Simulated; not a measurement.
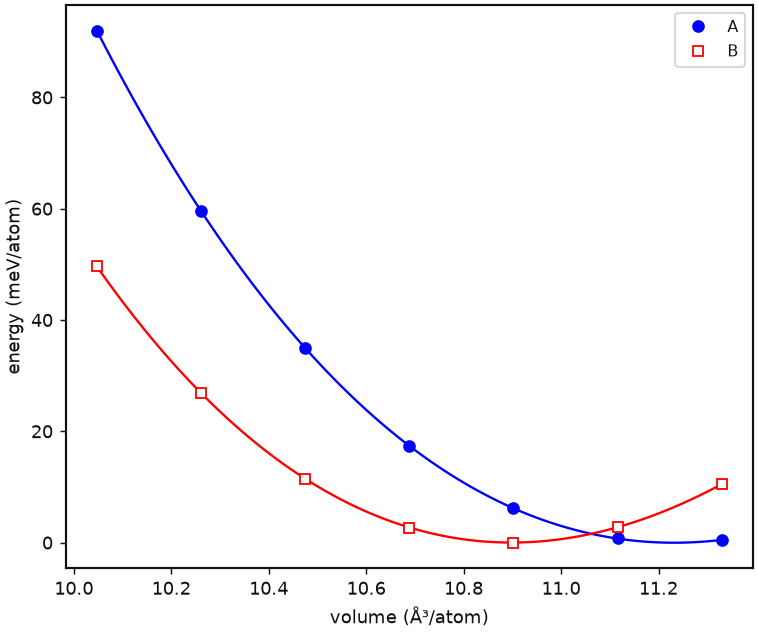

The figure compares two calculations of the energy against volume, each curve from its own zero. The first is for Co, space group P6_3/mmc (No. 194).

The cell holds 4 atoms.

Method: plane-wave DFT, collinear spins; energies at scaled volumes of the given cell, shape and fractions fixed, counted from the fit's minimum, third-order Birch-Murnaghan fit. Level: RPBE, collinear spin.

- k mesh: 12×12×4
- occupations: Fermi–Dirac
- smearing width: 0.05 eV
- potentials: built-in PAW
- wave cutoff: 420 eV
- density cutoff: 1680 eV

In the second, the level changes from RPBE to BPBE.

Which of A and B is the second calculation, and what did the change do?

Answer. B. The equilibrium volume falls from 11.23 to 10.90 Å³/atom (−2.9 %) and the bulk modulus rises from 195 to 210 GPa (+7.7 %).

For both, limits of the calculation: the functional was run on potentials made for another functional; the atomic fractions, and in a volume scan the shape, are frozen while scaling, which makes layered, chain and framework solids too stiff.

V0 and the bulk modulus come from third-order Birch–Murnaghan fits.

Wall times with 4 atoms in the input: BPBE single point (7 runs), 12 to 14 s each; RPBE single point (7 runs), 36 to 44 s each; BPBE equation of state, 88 s; RPBE equation of state, 4.8 min. They ran on 2 threads of Arm Neoverse V1 or Intel Xeon at 2.5 GHz (Skylake/Cascade Lake). This isn't a like-for-like benchmark. The hosts were shared, so the times are rough. The program was a development build.
